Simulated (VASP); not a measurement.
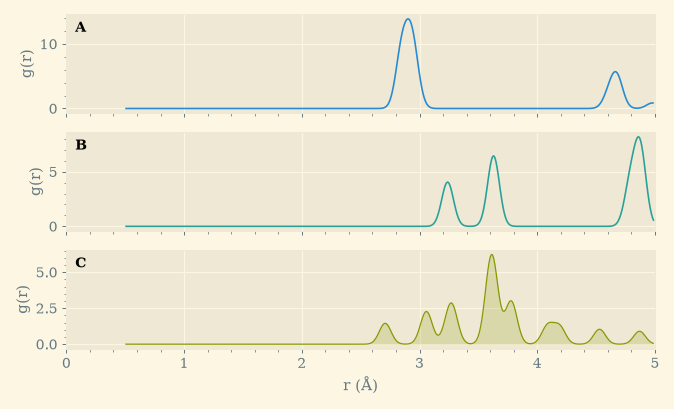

Partial pair correlation functions g(r) computed from the static structure of NbSb₂, each distance broadened by a Gaussian of σ = 0.05 Å. Structure used: an entry of the Crystallography Open Database, as set up for an electronic-structure calculation.

```
Sb Nb
1.0
    10.23900    0.00000    0.00000
     0.00000    3.63190    0.00000
    -4.17531    0.00000    7.21149
Sb Nb
8 4
Cartesian
  6.7216 1.8159 4.3774
  -0.6580 1.8159 2.8341
  -0.3970 1.8159 7.0168
  6.4607 1.8159 0.1947
  1.6021 0.0000 4.3774
  4.4615 0.0000 2.8341
  4.7225 0.0000 7.0168
  1.3412 0.0000 0.1947
  -1.2985 0.0000 5.0192
  7.3622 0.0000 2.1923
  3.8210 1.8159 5.0192
  2.2427 1.8159 2.1923
```

Question: Which pair of elements belongs to which panel?

Answer: panel A is Sb–Nb (first distance 2.84–2.85 Å); panel B is Nb–Nb (first distance 3.24 Å); panel C is Sb–Sb (first distance 2.71 Å).

Question: Tabulate the first and second shells, merging distances less than 0.12 Å apart and averaging over sites.

Answer:
```tsv
pair	first shell (Å)	neighbours in it	second shell (Å)	neighbours in the second
Sb–Nb	2.84–2.97	4 Nb per Sb	4.61–4.69	3.5
Nb–Nb	3.24	1 Nb per Nb	3.63	2
Sb–Sb	2.71	0.5 Sb per Sb	3.06	1
```

Timing: the PBE single point behind this (6 atoms in its input) took 5.6 min of wall time on one MPI rank of AMD EPYC 9R14 (Zen 4). The command was `mpirun -np 1 vasp_std > vasp.out`. The host was shared with other jobs.
